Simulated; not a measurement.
**Run report: HfS, single-point calculation (part 2 of 2)**

Continued. System: HfS (slab, 14 atoms in the cell). Method: DFT PBEsol, scalar-relativistic, plane waves, PAW, no spin polarisation; cutoff 420 eV, 10×6×1 k-mesh, Gaussian smearing of 0.1 eV. The structure derives from a Materials Project entry. It belongs to a series of runs on one base structure; here: (1 1 0) slab cut from the bulk.

Geometry of the input (Å; fractional positions):
```
3.4075  0.0000  0.0000
0.0000  5.8170  0.0000
0.0000  0.0000  25.0753
Hf 0.0000  0.5000  0.2991
S  0.5000  0.8333  0.2991
Hf 0.0000  0.0000  0.3661
S  0.5000  0.3333  0.3661
Hf 0.0000  0.5000  0.4330
S  0.5000  0.8333  0.4330
Hf 0.0000  0.0000  0.5000
S  0.5000  0.3333  0.5000
Hf 0.0000  0.5000  0.5670
S  0.5000  0.8333  0.5670
Hf 0.0000  0.0000  0.6339
S  0.5000  0.3333  0.6339
Hf 0.0000  0.5000  0.7009
S  0.5000  0.8333  0.7009
```

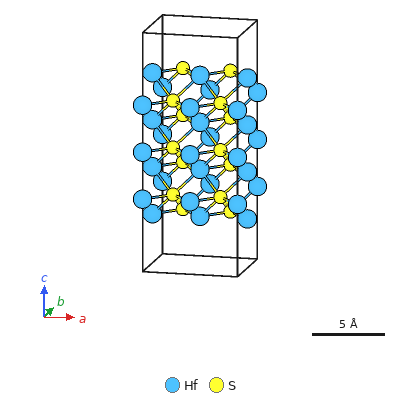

Fig. 1: The structure (ball-and-stick view of the 2 × 1 repeat of the cell, with the vacuum cut short, seen slightly off an axis). An atom can appear more than once, as a periodic image.

Output, continued
```
  k-point 0: bands = ["-56.0125", "-56.0125", "-55.5419", "-55.5410", "-55.5216", "-55.4936", "-55.4902", "-24.8064", "-24.8049", "-24.6725", "-24.6714", "-24.5524", "-24.5524", "-24.4290", "-24.3786", "-24.3119", "-24.2994", "-24.2877", "-24.2644", "-24.2479", "-24.2380", "-24.2229", "-24.2169", "-24.2156", "-24.1842", "-24.1270", "-24.0941", "-24.0604", "-9.2464", "-8.6801", "-7.9992", "-7.5641", "-7.5198", "-6.8969", "-6.8631", "-6.0200", "-6.0200", "-6.0142", "-6.0137", "-5.9974", "-5.9974", "-5.9866", "-5.9866", "-5.9855", "-5.9851", "-5.9435", "-5.9435", "-5.9417", "-5.9411", "-5.5366", "-5.5363", "-5.5343", "-5.5311", "-5.5250", "-5.5242", "-5.5190", "-5.5156", "-5.5138", "-5.5113", "-5.5096", "-5.5082", "-5.5046", "-5.4989", "-5.4976", "-5.4975", "-5.4940", "-5.4915", "-5.4912", "-5.4857", "-5.4844", "-5.4830", "-5.4819", "-5.4802", "-5.4739", "-5.4713", "-5.4667", "-5.4650", "-5.4620", "-5.4575", "-5.4478", "-5.4394", "-5.4229", "-5.4209", "-5.4192", "-1.0891", "-0.6405", "-0.3993", "-0.1686", "0.6095", "1.2382", "1.2855", "1.8528", "1.8670", "1.9175", "2.0278", "2.2960", "2.3350", "2.5251", "2.8016", "2.8123", "3.1642", "3.2284", "3.3581", "3.6149", "3.6676", "4.0086", "4.6957", "5.0068", "5.6042", "6.2804", "6.4641", "6.5891", "6.7613", "7.1763", "7.2321", "7.5869", "7.6532", "7.8438", "7.8871", "7.9911", "8.0519", "8.2333", "8.6460", "8.6997", "9.0837", "9.1640", "9.2572", "9.4503", "9.5605", "9.6069", "9.6487", "9.8072", "10.0263", "10.1470", "10.2341"]
  k-point 1: bands = ["-56.0125", "-56.0125", "-55.5417", "-55.5409", "-55.5213", "-55.4941", "-55.4904", "-24.8074", "-24.8057", "-24.6704", "-24.6695", "-24.5522", "-24.5522", "-24.4167", "-24.3993", "-24.3150", "-24.2916", "-24.2848", "-24.2675", "-24.2461", "-24.2384", "-24.2257", "-24.2176", "-24.1930", "-24.1751", "-24.1440", "-24.0868", "-24.0801", "-9.1511", "-8.6027", "-7.9628", "-7.6966", "-7.5751", "-6.9411", "-6.9105", "-6.0200", "-6.0200", "-6.0149", "-6.0145", "-5.9973", "-5.9973", "-5.9866", "-5.9866", "-5.9838", "-5.9836", "-5.9439", "-5.9435", "-5.9435", "-5.9433", "-5.5363", "-5.5358", "-5.5344", "-5.5311", "-5.5253", "-5.5244", "-5.5183", "-5.5180", "-5.5146", "-5.5119", "-5.5099", "-5.5096", "-5.5039", "-5.4988", "-5.4971", "-5.4966", "-5.4939", "-5.4925", "-5.4924", "-5.4852", "-5.4849", "-5.4849", "-5.4806", "-5.4796", "-5.4738", "-5.4712", "-5.4700", "-5.4634", "-5.4629", "-5.4575", "-5.4457", "-5.4396", "-5.4227", "-5.4221", "-5.4181", "-0.8983", "-0.6812", "-0.5484", "-0.2307", "0.4661", "1.2955", "1.5531", "1.9148", "1.9302", "1.9583", "2.0183", "2.2997", "2.3292", "2.4278", "2.7431", "2.8767", "3.1616", "3.2132", "3.4394", "3.5700", "3.6086", "4.1579", "4.7137", "5.0770", "5.3405", "6.0335", "6.3911", "6.6365", "6.7507", "6.9296", "7.3479", "7.4054", "7.7941", "7.8515", "8.0186", "8.1402", "8.3597", "8.4971", "8.7857", "8.8052", "9.0536", "9.0967", "9.2252", "9.4163", "9.4956", "9.7372", "9.7871", "10.0764", "10.1513", "10.1531", "10.2430"]
  k-point 2: bands = ["-56.0124", "-56.0124", "-55.5413", "-55.5406", "-55.5206", "-55.4952", "-55.4906", "-24.8092", "-24.8072", "-24.6671", "-24.6666", "-24.5518", "-24.5518", "-24.4204", "-24.3853", "-24.3399", "-24.2778", "-24.2777", "-24.2577", "-24.2414", "-24.2400", "-24.2317", "-24.2226", "-24.1711", "-24.1647", "-24.1454", "-24.1220", "-24.0898", "-8.8821", "-8.3882", "-8.0623", "-7.8541", "-7.7640", "-7.0155", "-7.0101", "-6.0200", "-6.0200", "-6.0161", "-6.0158", "-5.9971", "-5.9971", "-5.9866", "-5.9866", "-5.9807", "-5.9805", "-5.9478", "-5.9475", "-5.9435", "-5.9435", "-5.5362", "-5.5348", "-5.5343", "-5.5311", "-5.5260", "-5.5249", "-5.5221", "-5.5168", "-5.5159", "-5.5129", "-5.5127", "-5.5093", "-5.5025", "-5.4992", "-5.4965", "-5.4958", "-5.4939", "-5.4932", "-5.4932", "-5.4890", "-5.4877", "-5.4841", "-5.4780", "-5.4780", "-5.4737", "-5.4729", "-5.4710", "-5.4647", "-5.4593", "-5.4575", "-5.4416", "-5.4400", "-5.4272", "-5.4229", "-5.4165", "-0.8572", "-0.8056", "-0.3465", "-0.1397", "0.2177", "1.0410", "1.5559", "1.9549", "1.9639", "2.1001", "2.2237", "2.2852", "2.3109", "2.5619", "2.9631", "2.9700", "3.1949", "3.4207", "3.4385", "3.4825", "3.4947", "4.4907", "4.7939", "4.8523", "5.1964", "5.3118", "5.9947", "6.0619", "6.9884", "7.0266", "7.7987", "7.8104", "7.8551", "8.0720", "8.3080", "8.3551", "8.4408", "8.4464", "8.5831", "8.8498", "9.0187", "9.2202", "9.2921", "9.4353", "9.7937", "9.9531", "10.1548", "10.2157", "10.4226", "10.4442", "10.5930"]
  k-point 23: bands = ["-56.0045", "-56.0045", "-55.5326", "-55.5320", "-55.5116", "-55.4870", "-55.4822", "-24.7903", "-24.7902", "-24.7728", "-24.7711", "-24.6343", "-24.6341", "-24.5523", "-24.5220", "-24.5077", "-24.4983", "-24.4930", "-24.3701", "-24.3251", "-24.2799", "-24.2382", "-24.2208", "-24.1398", "-24.1356", "-24.1057", "-24.0895", "-24.0750", "-7.6988", "-7.6846", "-7.6404", "-7.6259", "-7.6135", "-6.6247", "-6.6246", "-6.0128", "-6.0128", "-6.0019", "-6.0019", "-5.9943", "-5.9943", "-5.9895", "-5.9895", "-5.9778", "-5.9778", "-5.9417", "-5.9417", "-5.9214", "-5.9214", "-5.5285", "-5.5223", "-5.5172", "-5.5154", "-5.5141", "-5.5137", "-5.5128", "-5.5059", "-5.5041", "-5.5041", "-5.5014", "-5.4980", "-5.4980", "-5.4954", "-5.4943", "-5.4930", "-5.4922", "-5.4859", "-5.4815", "-5.4802", "-5.4713", "-5.4707", "-5.4684", "-5.4679", "-5.4659", "-5.4629", "-5.4614", "-5.4591", "-5.4524", "-5.4485", "-5.4466", "-5.4423", "-5.4365", "-5.4325", "-5.4272", "-0.7899", "-0.7241", "-0.4220", "-0.2572", "-0.1287", "0.5025", "0.5587", "0.8825", "0.8845", "1.0198", "1.1229", "1.5314", "1.6642", "1.8253", "1.9610", "2.0166", "2.2690", "2.3200", "2.3521", "3.5890", "3.6743", "5.4732", "5.4925", "5.5588", "5.6552", "5.6686", "6.5937", "6.5957", "7.0635", "7.0736", "8.1012", "8.2402", "8.6729", "8.9896", "9.0498", "9.2871", "9.4480", "9.5586", "9.5925", "9.8022", "9.8104", "9.8179", "10.2878", "10.3388", "10.4342", "10.4801", "10.5733", "10.6607", "10.7807", "10.9080", "10.9730"]
```

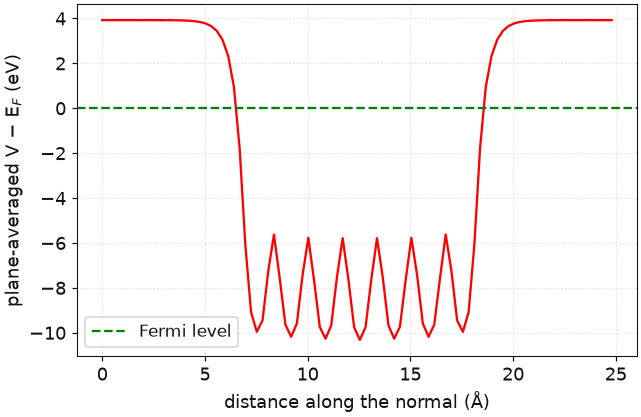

Fig. 2: Plane average of the electrostatic potential energy of an electron across the cell, from the Fermi level. The vacuum level lies 3.92 eV above the Fermi level.

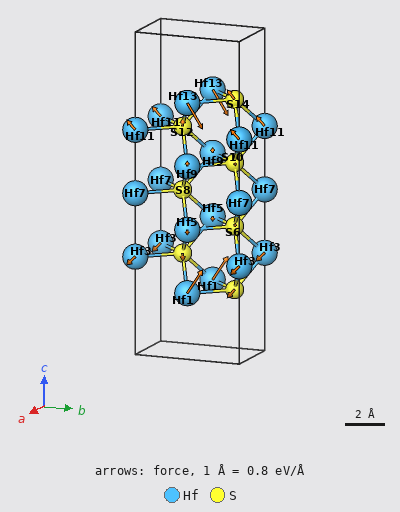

Fig. 3: Forces on the atoms as orange arrows (ball-and-stick view of the cell of the calculation, with the vacuum cut short, seen slightly off an axis; atoms are numbered from 1 in the order of the input); the smallest are left out. The largest act on Hf1, Hf13 (1.30 eV/Å); Hf3, Hf11 (0.58 eV/Å); S2, S14 (0.54 eV/Å). The geometry is not a stationary point of this energy.

Summary

- outcome: converged
- electrons treated: 224
- free energy: −115397.9809 eV
- work function, top face: 3.92 eV
- work function, bottom face: 3.92 eV
- Fermi energy: 6.766 eV
- gap on the k-point mesh: none (metallic)
- work function (upper face): 3.92 eV
- largest force (length of the vector): 1.295 eV/Å
- wall time: 92 s
- peak memory: 1.4 GiB

Spin–orbit coupling is left out, which matters for Hf.

Hardware used: one thread of Intel Xeon 6975P-C (Granite Rapids). The host was shared with other jobs. The program was a development build.
